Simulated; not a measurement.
## Energy of HfN along a strain of the cell

System: HfN (I4/mmm, 2 atoms in the cell).
Method: DFT PBE, scalar-relativistic, plane waves, PAW, no spin polarisation.

The 5 runs differ only in the geometry, by a strain of the cell at fixed fractional positions. Against run 3, the strain is εxx = η and εyy = η. The structure derives from an entry of the Crystallography Open Database.

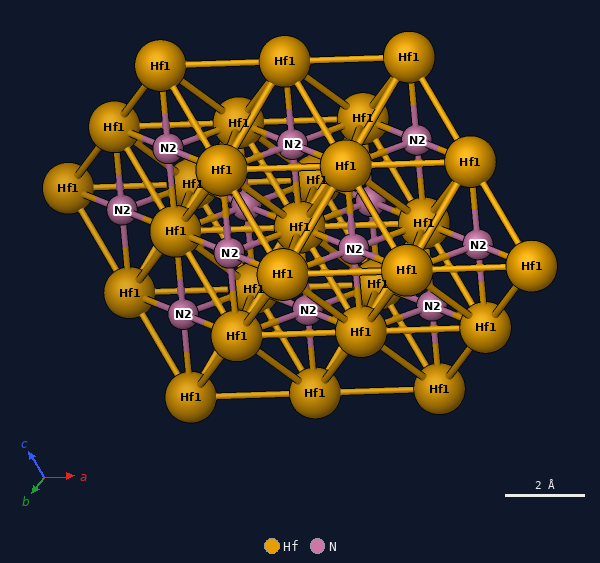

Figure 1. The structure of run 3 (ball-and-stick view of the reduced cell, repeated 2 × 2 × 2, seen at an oblique angle; atoms are numbered from 1 in the order of the input). An atom can appear more than once, as a periodic image.

## Input of run 3
```yaml
crystal:
  lattice:
    - [0.0, 2.292885, 2.259]
    - [2.292885, 0.0, 2.259]
    - [2.292885, 2.292885, 0.0]
  atoms:
    - { symbol: Hf, position: [0.0, 0.0, 0.0] }
    - { symbol: "N", position: [0.5, 0.5, 0.5] }
basis:
  ecutwfc: 420
kpoints:
  mp_grid: { grid: [18, 18, 18] }
hamiltonian:
  xc: pbe
scf:
  occupations: { method: gaussian, width: 0.15 }
output:
  forces: true
  stress: true
  eigenvalues: true
```

Command:
```bash
dft run input.yaml --threads 1 --pin off --max-ram 2560MiB --backend cpu --events-out ev --progress --plain --runs-dir out
```

Lattice vectors (Å) and fractional positions of run 3:
```
   0.000000    2.292885    2.259000
   2.292885    0.000000    2.259000
   2.292885    2.292885    0.000000
Hf  0.000000  0.000000  0.000000
N   0.500000  0.500000  0.500000
```

Run 2 differs from it as follows:
```diff
-    - [0.0, 2.292885, 2.259]
-    - [2.292885, 0.0, 2.259]
-    - [2.292885, 2.292885, 0.0]
+    - [0.0, 2.225115, 2.259]
+    - [2.225115, 0.0, 2.259]
+    - [2.225115, 2.225115, 0.0]
```

## Results, with one run withheld

| run | strain parameter η (%) | free energy per atom, from the lowest run given (meV) | pressure (GPa) |
| --- | --- | --- | --- |
| 1 | −7.3892 | 285.31 | 54.48 |
| 2 | −2.9557 | ? | ? |
| 3 | 0.0000 | 0.00 | −2.44 |
| 4 | 1.4778 | 19.56 | −9.04 |
| 5 | 2.9557 | 56.18 | −14.53 |

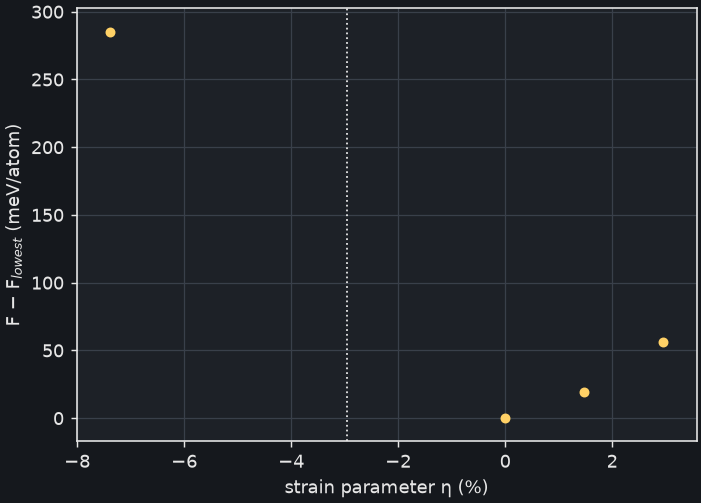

Figure 2. Free energy per atom of the runs given; the dotted line marks run 2.

Fit the runs given and predict run 2.

A quadratic polynomial in the coordinate, fitted to the 4 runs given, misses them by at most 2.35 meV per atom. With x = η + 0.7389, it reads F = 2.5851 − 5.6786 x + 5.5373 x² (meV per atom). At run 2 it gives 42.38 meV per atom, and the run itself gives 24.79. The fit has its minimum at η = −0.2261 %. The fit misses that run by 17.59 meV per atom.

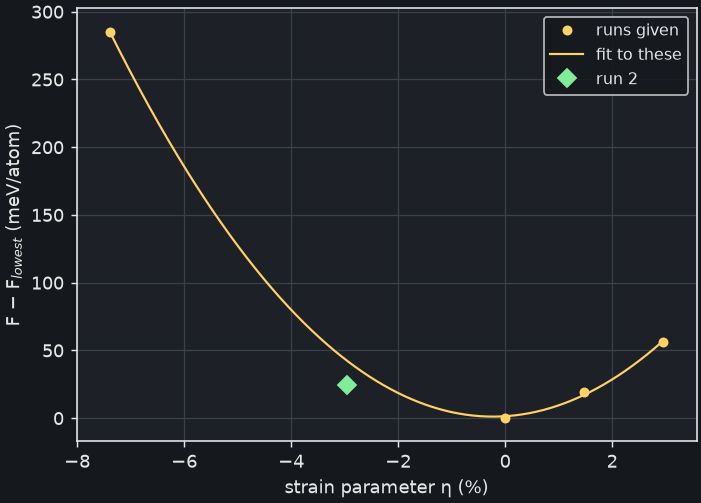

Figure 3. The fit and the withheld run.

## Output, shortened to warnings, some set-up lines, iterations and results (run 2)
```
Basis set: ecut = 420 eV, 427 PW (Γ), exchange–correlation on 48×48×48 points (8 copies of the dense FFT grid, shifted against one another)
Symmetry: 16 space group operations
k-points: 480 of 5832
Initial density: superposition of atomic densities (neutral atoms: chi_scale 0, normalization atom), corrected by the library's trained network
[...]
SCF iter   1: F=—  HF=-16108.636541 eV  |F-HF|=—  |Δ(HF+E_count)|=         —  Δρ=4.80e-3  dr2=6.07e-3  ethr=1.77e-3  ⟨swp⟩=4.8  Hψ=39724  notcnv=0
SCF iter   2: F=—  HF=-16108.634968 eV  |F-HF|=—  |Δ(HF+E_count)|=   1.57e-3  Δρ=1.40e-3  dr2=3.44e-4  ethr=1.96e-5  ⟨swp⟩=1.7  Hψ=14682  notcnv=0
SCF iter   3: F=—  HF=-16108.634824 eV  |F-HF|=—  |Δ(HF+E_count)|=   1.43e-4  Δρ=7.05e-4  dr2=6.64e-5  ethr=1.11e-6  ⟨swp⟩=2.0  Hψ=13982  notcnv=0
SCF iter   4: F=—  HF=-16108.634799 eV  |F-HF|=—  |Δ(HF+E_count)|=   2.51e-5  Δρ=3.51e-4  dr2=1.11e-5  ethr=2.14e-7  ⟨swp⟩=2.0  Hψ=16880  notcnv=0
SCF iter   5: F=—  HF=-16108.634793 eV  |F-HF|=—  |Δ(HF+E_count)|=   6.54e-6  Δρ=5.68e-5  dr2=2.59e-7  ethr=3.57e-8  ⟨swp⟩=3.0  Hψ=19871  notcnv=0
SCF iter   6: F=-16108.634792 eV  HF=-16108.634792 eV  |F-HF|=3.99e-9  |Δ(HF+E_count)|=   7.62e-8  Δρ=7.18e-6  dr2=4.82e-9  ethr=3.23e-10  ⟨swp⟩=6.1  Hψ=43040  notcnv=0
SCF 1 converged in 6 iterations: F = -16108.634792 eV  dr2 = 4.82e-9
SCF converged after 6 iterations
Free energy (F): -16108.634792 eV
Harris-Foulkes:  -16108.634792 eV  (|F-HF|=3.99e-9)
Internal energy: -16108.627852 eV  (E = F + TS)
E sigma→0 (E₀):  -16108.631322 eV
Entropy (-TS):   -0.006941 eV (-3.470 meV/atom)
Fermi energy:    24.645484 eV
--- Per-component energies (eV) ---
  E_band       = 206.684313
  E_kinetic    = 559.846168
  E_local      = -4633.697921  (includes V_loc(G=0)·N_el)
  E_nonlocal   = -1198.011170
  E_hartree    = 2210.822512
  E_xc         = -362.622619
  E_vxc        = -346.149177  (∫ρ·V_xc dr)
  E_paw        = -7055.443046  (= ΣΔE_a)
  E_vpaw       = 1403.050830  (= ΣTr[D̂ρ^β])
  E_aug_tail   = 0.000096  (compensation charges beyond the density's cutoff)
  E_ewald      = -5629.521872
  E_smearing   = -0.006941  (= −TS)
  E_closure    = -0.000000  (closes the sum)
  Σ components = -16108.634792   (vs F -16108.634792, Δ=0.00e0)
--- Forces (eV/Å), atoms counted from 1 ---
  atom   1  Hf    -0.00000000     0.00000000     0.00000000
  atom   2  N      0.00000000    -0.00000000     0.00000000
  max |Σ_I F_I| component: 6.21e-30 eV/Å
--- Stress (GPa, compression-positive) ---
       17.611027       0.000000       0.000000
        0.000000      17.611027       0.000000
        0.000000       0.000000       9.189003
  P = ⅓ Tr σ = 14.8037 GPa (148.037 kbar)
```

Notes: Spin–orbit coupling is left out, which matters for Hf. The cell holds an odd number of electrons but the run has no spin polarisation.

Time and hardware: 5 timed runs behind this (PBE single point; inputs of 2 atoms) took 21 to 26 s of wall time each (median 23 s), on one thread of Intel Xeon at 2.5 GHz (Skylake/Cascade Lake). The hosts were shared, so the times are rough. The program was a development build.
